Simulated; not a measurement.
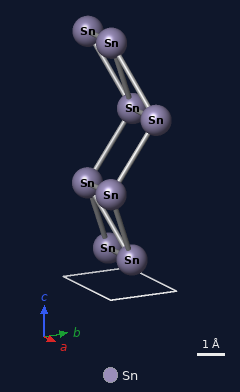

Starting structure of a slab of composition Sn (cut from the I4/mmm phase). Style: ball-and-stick. Shown: the 2 × 1 repeat of the cell, outlined in the plane, without the vacuum, slightly off an axis.

Case: (1 0 1) slab, atoms relaxed. The slab is the (1 0 1) face of Sn.

All numbers below come from an electronic-structure code, DFT PBEsol, scalar-relativistic, plane waves, PAW.

The input:
```yaml
crystal:
  lattice:
    - [3.2346532646, 0.0, 0.0]
    - [-1.6173266323, 3.006042336, 0.0]
    - [0.0, 0.0, 23.1797465242]
  atoms:
    - { symbol: Sn, position: [0.2894711528, 0.5789423056, 0.3235583268] }
    - { symbol: Sn, position: [0.5789423056, 0.1578846112, 0.4411861089] }
    - { symbol: Sn, position: [0.8684134584, 0.7368269168, 0.5588138911] }
    - { symbol: Sn, position: [0.1578846112, 0.3157692224, 0.6764416732] }
basis:
  ecutwfc: 420
kpoints:
  mp_grid: { grid: [12, 12, 1] }
hamiltonian:
  xc: pbesol
scf:
  occupations: { method: gaussian, width: 0.1 }
output:
  forces: true
  eigenvalues: true
relax:
  adjacent_minimum: "off"
  f_tol: 0.02
  max_steps: 60
efield:
  axis: 3
  dipole_correction: true
```

Q: What does the optimiser find from here?

A: The energy falls by 22.8 meV per cell of the calculation in 2 geometry steps. The largest force component goes from 0.26 to 0.014 eV/Å. The largest moves relative to the structure's centre, 0.065 Å, are those of Sn1 and Sn4. Sn4 goes at 45° to the normal (−c side). The cell stays as it was. Near-neighbour distances that change, for instance: Sn1–Sn2 3.414 → 3.314 Å, Sn2–Sn3 3.414 → 3.505 Å, Sn2–Sn3 (another image) 3.235 → 3.319 Å, Sn1–Sn2 (another image) 3.235 → 3.180 Å.

The end point in the same view:

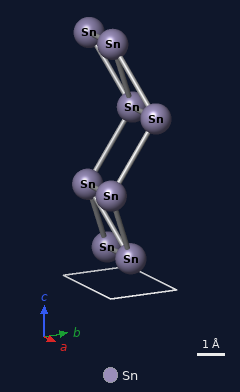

Timing: the PBEsol relaxation behind this (4 atoms in its input) needed 87 s (wall time) on one thread (processor not recorded). The program was a development build.
